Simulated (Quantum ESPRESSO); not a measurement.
## Energy of ZrO along an even scaling of the cell

System: ZrO (Fm-3m, 2 atoms in the cell).
Method: Kohn-Sham DFT of a periodic cell, PBE, SSSP 1.3 efficiency PBE, no spin polarisation (Quantum ESPRESSO 7.5).

The 7 runs differ only in the geometry, by an even scaling of the cell at fixed fractional positions. The structure derives from an entry of the Crystallography Open Database.

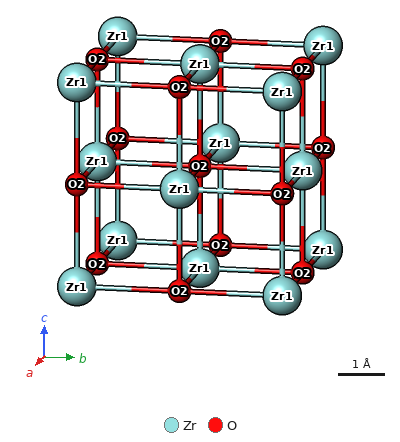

Figure 1. The structure of run 4 (ball-and-stick view of the cell 4 times as large as that of the calculation, set on its symmetry axes, seen slightly off an axis; atoms are numbered from 1 in the order of the input).

### Input of run 4
```
&CONTROL
  calculation = 'scf'
  prefix = 'pwscf'
  outdir = './tmp'
  pseudo_dir = './pseudo'
  tprnfor = .true.
  tstress = .true.
  disk_io = 'nowf'
/
&SYSTEM
  ibrav = 0
  nat = 2
  ntyp = 2
  ecutwfc = 55
  ecutrho = 440
  nbnd = 15
  occupations = 'smearing'
  smearing = 'fd'
  degauss = 0.00367493
/
&ELECTRONS
  conv_thr = 4d-10
  electron_maxstep = 120
  mixing_beta = 0.5
/
ATOMIC_SPECIES
Zr    91.2240 Zr_pbe_v1.uspp.F.UPF
O     15.9990 O.pbe-n-kjpaw_psl.0.1.UPF
CELL_PARAMETERS angstrom
   0.0000000000    2.3100000000    2.3100000000
   2.3100000000    0.0000000000    2.3100000000
   2.3100000000    2.3100000000    0.0000000000
ATOMIC_POSITIONS crystal
Zr     0.0000000000    0.0000000000    0.0000000000
O      0.5000000000    0.5000000000    0.5000000000
K_POINTS automatic
10 10 10 0 0 0
```

Command:
```bash
OMP_NUM_THREADS=1 pw.x -in pw.in > pw.out
```

Run 6 differs from it as follows:
```diff
-   0.0000000000    2.3100000000    2.3100000000
-   2.3100000000    0.0000000000    2.3100000000
-   2.3100000000    2.3100000000    0.0000000000
+   0.0000000000    2.3403982228    2.3403982228
+   2.3403982228    0.0000000000    2.3403982228
+   2.3403982228    2.3403982228    0.0000000000
```

### Results, with one run withheld

| run | volume per atom (Å³) | free energy per atom, from the lowest run given (meV) | pressure (GPa) |
| --- | --- | --- | --- |
| 1 | 11.587 | 15.87 | 9.47 |
| 2 | 11.833 | 4.60 | 4.94 |
| 3 | 12.080 | 0.00 | 0.72 |
| 4 | 12.326 | 1.79 | −3.30 |
| 5 | 12.573 | 9.47 | −6.91 |
| 6 | 12.819 | ? | ? |
| 7 | 13.066 | 39.64 | −12.69 |

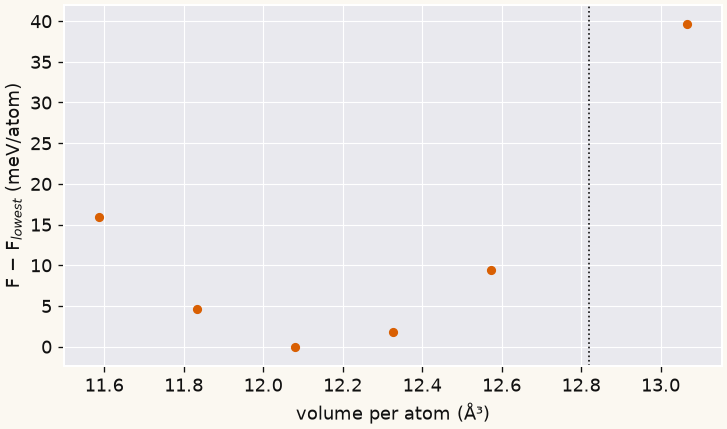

Figure 2. Free energy per atom of the runs given; the dotted line marks run 6.

Estimate the energy of run 6 from the others.

A cubic polynomial in V^(−2/3) (the Birch–Murnaghan form), fitted to the 6 runs given, misses them by at most 0.07 meV per atom. With x = V^(−2/3) − 0.18840 Å⁻², it reads F = 0.42357 − 971.62 x + 4.6953e+05 x² − 4.2097e+05 x³ (meV per atom). At run 6 it gives 22.13 meV per atom, and the run itself gives 22.33. The slope of the fit gives a pressure −dF/dV of −9.87 GPa there, and the run prints −10.03 GPa. The two needn't agree exactly: the fit is approximate, and the printed stress carries an error of its own. The fit has its minimum at 12.128 Å³ per atom, where V d²F/dV² gives 197 GPa: the bulk modulus at this level, since symmetry fixes the shape and the positions.

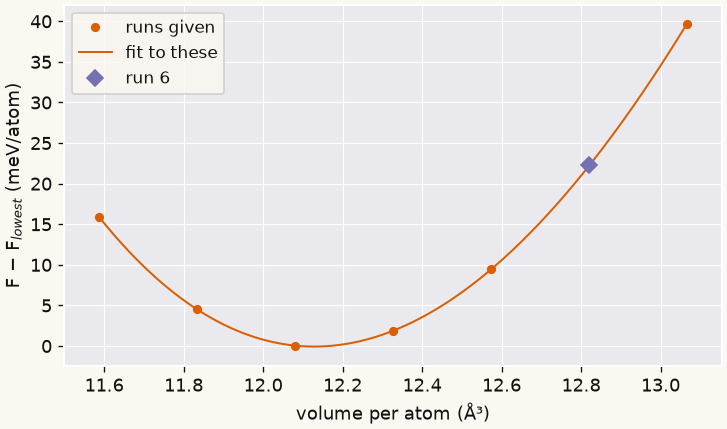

Figure 3. The fit and the withheld run.

### Some lines of the output (run 6)
```
[...]
     total energy              =    -140.85931563 Ry
     total energy              =    -140.95122505 Ry
     total energy              =    -141.00594276 Ry
     total energy              =    -141.00637188 Ry
     total energy              =    -141.00656876 Ry
     total energy              =    -141.00656991 Ry
     total energy              =    -141.00656978 Ry
     total energy              =    -141.00656992 Ry
     total energy              =    -141.00656993 Ry
     the Fermi energy is    17.3434 ev
!    total energy              =    -141.00656993 Ry
     The total energy is F=E-TS. E is the sum of the following terms:
     Computing stress (Cartesian axis) and pressure
          total   stress  (Ry/bohr**3)                   (kbar)     P=     -100.31
```

Notes on the run: negative rho.

Cost: 7 timed runs behind this (PBE single point; inputs of 2 atoms) took 14 to 15 s of wall time each (median 14 s), on one thread of Intel Xeon Platinum 8488C (Sapphire Rapids). The hosts were shared, so the times are rough.
